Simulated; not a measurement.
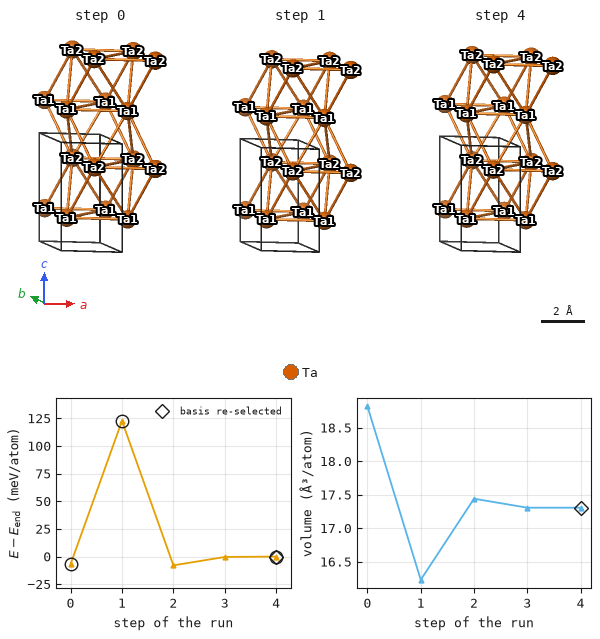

Frames of a relaxation of a crystal of Ta (set up in P6_3/mmc), marked on the history of the run. A ball-and-stick model of the cell of the calculation, repeated 2 × 2 × 2 with one cell outlined, seen slightly off an axis.

The run lets cell and atoms move.

All numbers below come from an electronic-structure code, Kohn-Sham DFT of a periodic cell, PBEsol, built-in PAW.

Input file:
```yaml
crystal:
  lattice:
    - [2.9003720726, 0.0, 0.0]
    - [-1.4501860363, 2.5117958953, 0.0]
    - [0.0, 0.0, 5.166274]
  atoms:
    - { symbol: Ta, position: [0.3333333333, 0.6666666667, 0.25] }
    - { symbol: Ta, position: [0.6666666667, 0.3333333333, 0.75] }
hamiltonian:
  xc: pbesol
  pseudopotentials: { kind: paw }
kpoints:
  mp_grid: { grid: [11, 11, 5] }
scf:
  occupations: { method: fermi_dirac, width: 0.05 }
output:
  forces: true
  stress: true
  eigenvalues: true
relax:
  f_tol: 0.01
  max_steps: 40
  cell: { stress_tol: 0.05, p_target: 10.0 }
```

Launched with:
```bash
dft run input.yaml --threads 2 --pin off --max-ram 5632MiB --backend cpu --events-out ev --progress --plain --runs-dir out
```

### What happens along the run?

The energy rises by 6.9 meV per atom in 3 accepted moves (4 points after the start). With the target pressure of 10 GPa, the enthalpy E + pV changes by −87.4 meV per atom. All forces vanish by symmetry, so only the cell relaxes. The pressure goes from −7.33 to 10.00 GPa. At 1 point the geometry stayed and the basis and grid were re-selected for the new cell (energy shift of 0.3 meV per atom at most each time). The atoms keep their places relative to the cell (all moves are under 0.005 Å). Cell: a = b 2.900 → 2.820 Å (−2.8 %), c 5.166 → 5.025 Å (−2.7 %). Volume −8.0 %. Among the contacts that change: Ta1–Ta2 3.078 → 2.994 Å, Ta1–Ta1 2.900 → 2.820 Å. The space group stays P6_3/mmc (No. 194). The run took 4.5 s on 2 threads of AMD EPYC 7R13 Processor (Zen 3), with other jobs on the host, peak memory 0.37 GiB. Energy changes below include the shifts from bases selected anew. From step 0 to 1: volume −13.7 %, energy +130 meV per atom. From step 1 to 4: volume +6.6 %, energy −123 meV per atom.

| step | E − E(0), meV/atom | pressure, GPa | volume, Å³/atom | note |
| --- | --- | --- | --- | --- |
| 0 | 0.00 | -7.33 | 18.819 |  |
| 1 | 129.70 | 27.64 | 16.231 |  |
| 2 | -0.99 | 8.17 | 17.442 |  |
| 3 | 6.59 | 10.03 | 17.307 |  |
| 4 | 6.94 | 10.00 | 17.307 | same geometry, new basis |
